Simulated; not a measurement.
## TlF: single-point calculation

TlF (2 atoms in the cell), computed with DFT LDA, scalar-relativistic, plane waves, PAW, no spin polarisation.

The structure derives from an entry of the Crystallography Open Database. It belongs to a series of runs on one base structure; here: strain +0.0250 x Voigt [0, 0, 0, 0, 0, 1], atoms carried along. Figures and captions count atoms from 1; the log counts them from 0 in places.

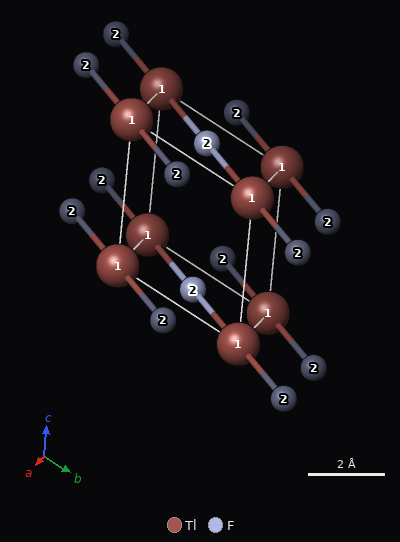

*The input geometry (ball-and-stick view of the reduced cell, seen slightly off an axis; neighbours outside the cell are drawn fainter; atoms are numbered from 1 in the order of the input). An atom can appear more than once, as a periodic image.*

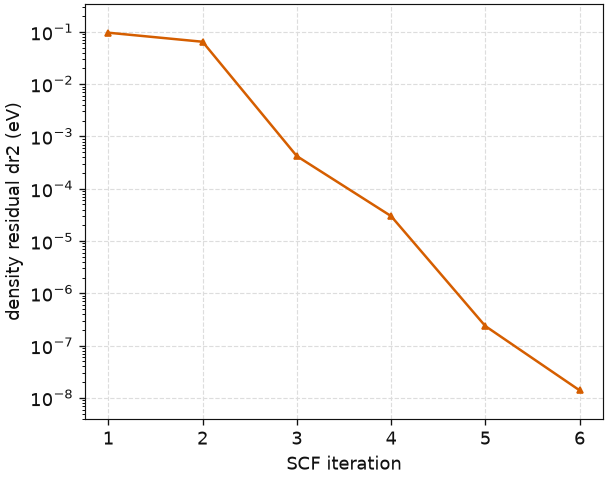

*Convergence of the self-consistent field: density residual dr2 against the SCF iteration.*

The residual falls at every step.

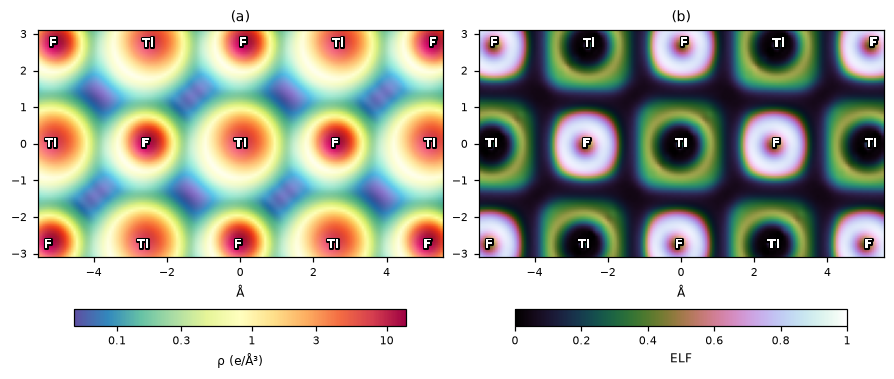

*(a) valence charge density (pseudo); (b) ELF on the (010) plane of the conventional cell.*

Atoms in the plane: Tl and F. Away from the nuclei the density in this plane falls to 0.05 e/Å³ at its lowest. In a PAW calculation such maps are meaningful between the atoms, not at the nuclei.

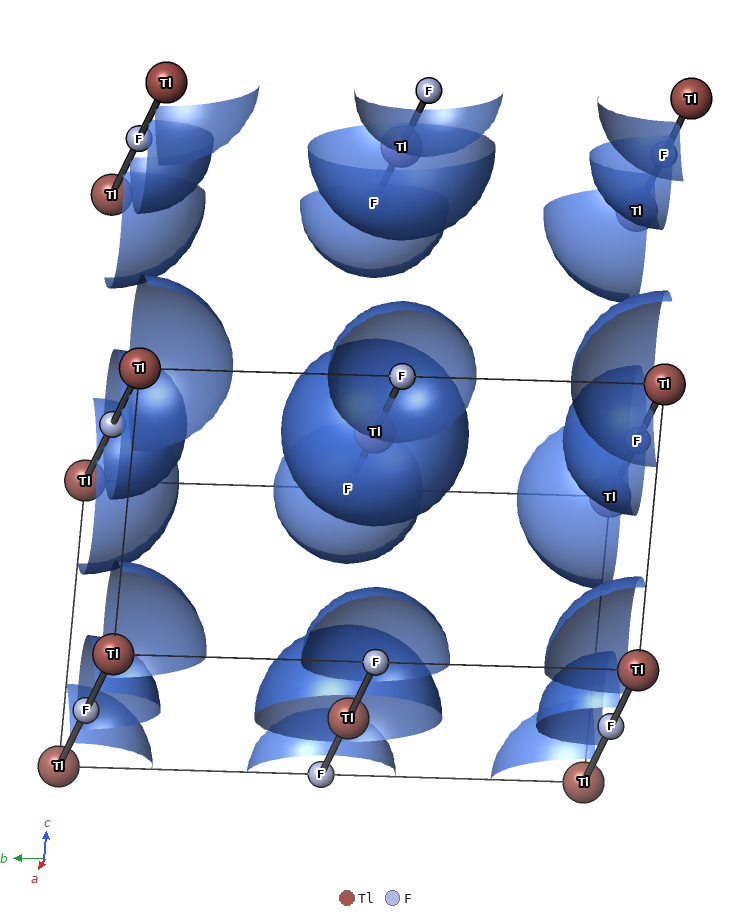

*Isosurface of the valence charge density (pseudo) at 0.5 e/Å³ (blue), seen at an oblique angle. Sticks mark near contacts. The outline is the cell set on symmetry axes.*

At this value the density breaks into separate islands; it holds about 80 % of the electrons treated as valence (semicore included). It is pinched off along the Tl–F (2.59 Å) contacts. On the grid the lowest density along these lines, outside the cores, is 0.22 e/Å³ (Tl–F, 2.59 Å).

The input that produced these results follows, with the program's output.

Input
```yaml
crystal:
  lattice:
    - [0.03434375, 2.7475, 3.04]
    - [2.59, 0.032375, 3.04]
    - [2.62434375, 2.779875, 0.0]
  atoms:
    - { symbol: Tl, position: [0.0, 0.0, 0.0] }
    - { symbol: F, position: [0.5, 0.5, 0.5] }
basis:
  ecutwfc: 420
kpoints:
  mp_grid: { grid: [8, 8, 8] }
hamiltonian:
  xc: lda
scf:
  occupations: { method: gaussian, width: 0.05 }
output:
  forces: true
  stress: true
  eigenvalues: true
  write_density: true
  write_potential: true
  elf: true
  volumetric_format: npy
```

Launch command:
```bash
dft run input.yaml --threads 1 --pin off --max-ram 2560MiB --backend cpu --events-out ev --progress --plain --runs-dir out
```

What the program printed
```
Engine: dft, aarch64-unknown-linux-gnu
Pseudopotentials: kind: paw
Pseudopotential: Tl, paw, valence charge 13, recommended cutoff 420 eV (normal), Tl.paw
Pseudopotential: F, paw, valence charge 7, recommended cutoff 420 eV (normal), F.paw
Functional definition: SPW92
  exchange = slater_x
  correlation = pw_c
Crystal: 2 atoms, lattice volume = 43.259 Å³
Basis set: ecut = 420 eV, 839 PW (Γ)
Bands: 14, of which v1, the nominal top of the filled ones, is band 10 counted from 1 (9 counted from 0)
Symmetry: 4 space group operations
Space group: C2/m (ITA 12), of the structure as read, at distance tolerance 3.5e-5 Å
k-points: 150 of 512
Non-local potential: Tl, projectors of the file, l = 0: 2, l = 1: 2, l = 2: 2, l = 3: 1
Non-local potential: F, projectors of the file, l = 0: 2, l = 1: 2, l = 2: 1
PAW form: soft (Blöchl's): semilocal exchange-correlation on the pseudo side does not see the compensation charge
PAW frozen core: Tl, regenerated for the run's functional, and the local potential with it (the file was generated under x = pbe(κ = 0.804, μ = 0.2195149727645171), c = pbe(β = 0.06672455060314922))
PAW frozen core: F, regenerated for the run's functional, and the local potential with it (the file was generated under x = pbe(κ = 0.804, μ = 0.2195149727645171), c = pbe(β = 0.06672455060314922))
PAW one-centre angular grid: Tl, 590 points (default); XC on 64 Gauss nodes
PAW one-centre angular grid: F, 110 points (default); XC on 64 Gauss nodes
Initial density: superposition of atomic densities (neutral atoms: chi_scale 0, normalization atom), corrected by the library's trained network
Initial wavefunctions: pseudopotential atomic-orbital guess
Functional: x = slater, c = lda
SCF iter   1: F=—  HF=-11940.647553 eV  |F-HF|=—  |Δ(HF+E_count)|=         —  Δρ=1.66e-2  dr2=9.62e-2  ethr=1.77e-3  ⟨swp⟩=6.0  Hψ=11588  notcnv=0
preconditioner: auto → none  [insulator: Δε(μ)=1.514 eV  Ē_g=14.995 eV  σ=0.050 eV  W_gap=1.00  n_scr=12 (ndim 8)  ℏωp=25.2 eV  f_vac=0.039  D(μ)=0.00/eV (n_scr^D=0)  ε∞_Penn≈3.8]
SCF iter   2: F=—  HF=-11940.638139 eV  |F-HF|=—  |Δ(HF+E_count)|=   9.41e-3  Δρ=1.51e-2  dr2=6.46e-2  ethr=4.81e-4  ⟨swp⟩=2.0  Hψ=5382  notcnv=0
SCF iter   3: F=—  HF=-11940.621636 eV  |F-HF|=—  |Δ(HF+E_count)|=   1.65e-2  Δρ=1.29e-3  dr2=4.21e-4  ethr=3.23e-4  ⟨swp⟩=2.0  Hψ=4082  notcnv=0
SCF iter   4: F=—  HF=-11940.621477 eV  |F-HF|=—  |Δ(HF+E_count)|=   1.59e-4  Δρ=4.54e-4  dr2=3.00e-5  ethr=2.10e-6  ⟨swp⟩=2.1  Hψ=4293  notcnv=0
SCF iter   5: F=—  HF=-11940.621462 eV  |F-HF|=—  |Δ(HF+E_count)|=   1.52e-5  Δρ=1.91e-5  dr2=2.37e-7  ethr=1.50e-7  ⟨swp⟩=2.1  Hψ=3589  notcnv=0
SCF iter   6: F=-11940.621462 eV  HF=-11940.621462 eV  |F-HF|=4.29e-9  |Δ(HF+E_count)|=   6.82e-8  Δρ=8.34e-6  dr2=1.40e-8  ethr=5.00e-10  ⟨swp⟩=8.5  Hψ=12844  notcnv=0
SCF 1 converged in 6 iterations: F = -11940.621462 eV  dr2 = 1.40e-8
  greatest PAW one-centre occupation: 0.970 electrons in one spin orbital (limit 2), on the Tl atom at site 0 (counted from 0), in its partial waves of l = 2
SCF converged after 6 iterations
Free energy (F): -11940.621462 eV
Harris-Foulkes:  -11940.621462 eV  (|F-HF|=4.29e-9)
Internal energy: -11940.621462 eV  (E = F + TS)
E sigma→0 (E₀):  -11940.621462 eV
Fermi energy:    6.122673 eV
--- Per-component energies (eV) ---
  E_band       = -54.623625
  E_kinetic    = 535.811245
  E_local      = -1544.974085  (includes V_loc(G=0)·N_el)
  E_nonlocal   = 397.884397
  E_hartree    = 569.295778
  E_xc         = -306.797227
  E_vxc        = -243.635334  (∫ρ·V_xc dr)
  E_paw        = -10053.232979  (= ΣΔE_a)
  E_vpaw       = -338.303843  (= ΣTr[D̂ρ^β])
  E_aug_tail   = 0.002034  (compensation charges beyond the density's cutoff)
  E_ewald      = -1538.582314
  E_core_change = -0.028309  (= ΣΔE_core)
  E_smearing   = -0.000000  (= −TS)
  E_closure    = -0.000000  (closes the sum)
  Σ components = -11940.621462   (vs F -11940.621462, Δ=0.00e0)
--- Forces (eV/Å), atoms counted from 1 ---
  atom   1  Tl     0.00000000     0.00000000     0.00000000
  atom   2  F      0.00000000     0.00000000    -0.00000000
  max |Σ_I F_I| component: 1.26e-29 eV/Å
--- Stress (GPa, compression-positive) ---
        0.835409      -0.179088       0.000000
       -0.179088      -2.369686       0.000000
        0.000000       0.000000      -4.209581
  P = ⅓ Tr σ = -1.9146 GPa (-19.146 kbar)
--- Band table (eV; the first three rows and the last of 150) ---
  k-point 0: bands = ["-15.6551", "-4.2808", "-4.2159", "-4.2087", "-4.2019", "-4.0316", "0.1630", "2.2091", "2.4442", "2.6261", "13.8002", "15.0631", "15.9312", "17.2984"]
  k-point 1: bands = ["-15.6424", "-4.2807", "-4.2252", "-4.1991", "-4.1867", "-4.0600", "0.0362", "2.4045", "2.5491", "2.7451", "12.5769", "14.0207", "15.2943", "16.6118"]
  k-point 2: bands = ["-15.6118", "-4.3061", "-4.2524", "-4.1880", "-4.1286", "-4.1122", "-0.1398", "2.5991", "2.6281", "3.4640", "10.2208", "12.8413", "14.4117", "16.2101"]
  k-point 149: bands = ["-15.5997", "-4.3489", "-4.1566", "-4.0861", "-4.0328", "-3.9864", "1.4642", "1.9613", "2.2508", "2.2532", "8.2192", "12.7157", "13.2366", "14.6533"]
```

Key numbers

```json
{"quantity": "outcome", "value": "converged"}
{"quantity": "space group (tolerance 0.01 Å)", "value": "C2/m (12)"}
{"quantity": "electrons treated", "value": "20"}
{"quantity": "free energy", "value": "−11940.6215 eV"}
{"quantity": "Fermi energy", "value": "6.123 eV"}
{"quantity": "gap on the k-point mesh", "value": "1.75 eV"}
{"quantity": "pressure", "value": "−1.91 GPa"}
{"quantity": "largest force (length of the vector)", "value": "under 0.001 eV/Å"}
{"quantity": "hardware", "value": "1 thread of Arm Neoverse V1, 24 GiB of memory available, shared host"}
{"quantity": "wall time", "value": "6.1 s"}
{"quantity": "peak memory", "value": "0.35 GiB"}
```

Spin–orbit coupling is left out, which matters for Tl.
